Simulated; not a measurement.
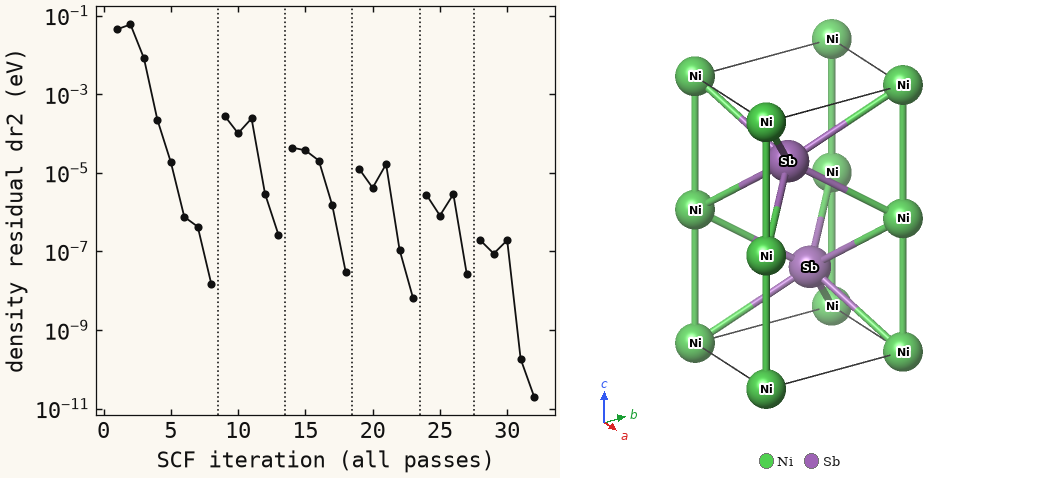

Beside the plot: the structure in its conventional cell.

The plot shows the SCF iterations of a calculation: density residual dr2. Each stretch between dotted lines is the SCF of one geometry step of a relaxation. The starting density is a sum of atomic densities corrected by a trained network. Pass 6 re-solves the same geometry on a plane-wave basis chosen afresh for the new cell.

NiSb (4 atoms in the cell), run with an electronic-structure code.

```
crystal:
  lattice:
    - [3.8098129131, 0.0, 0.0]
    - [-1.9049064566, 3.2993947664, 0.0]
    - [0.0, 0.0, 4.9417256715]
  atoms:
    - { symbol: Ni, position: [0.0, 0.0, 0.0] }
    - { symbol: Ni, position: [0.0, 0.0, 0.5] }
    - { symbol: Sb, position: [0.3333333333, 0.6666666667, 0.25] }
    - { symbol: Sb, position: [0.6666666667, 0.3333333333, 0.75] }
basis:
  ecutwfc: 420
kpoints:
  mp_grid: { grid: [12, 12, 8] }
hamiltonian:
  xc: pbe
scf:
  occupations: { method: fixed }
  max_iter: 75
output:
  forces: true
  eigenvalues: true
  stress: true
relax:
  adjacent_minimum: "off"
  f_tol: 0.01
  max_steps: 30
  cell: { stress_tol: 0.1, fix: [volume] }
```

Launched with:
```bash
dft run input.yaml --threads 1 --pin off --max-ram 2560MiB --backend cpu --events-out ev --progress --plain --runs-dir out
```

Q: How did this run end?

A: It converged, after 32 iterations in all. There are 6 passes, of 8, 5, 5, 5, 4 and 5 iterations. In pass 1, the residual falls almost steadily, with no more than small rises or pauses. The relaxation met its thresholds.

Q: Is anything amiss with this input?

A: The input holds an odd setting (fixed occupations whatever the gap). The SCF closed; whether the result suffers isn't judged here.
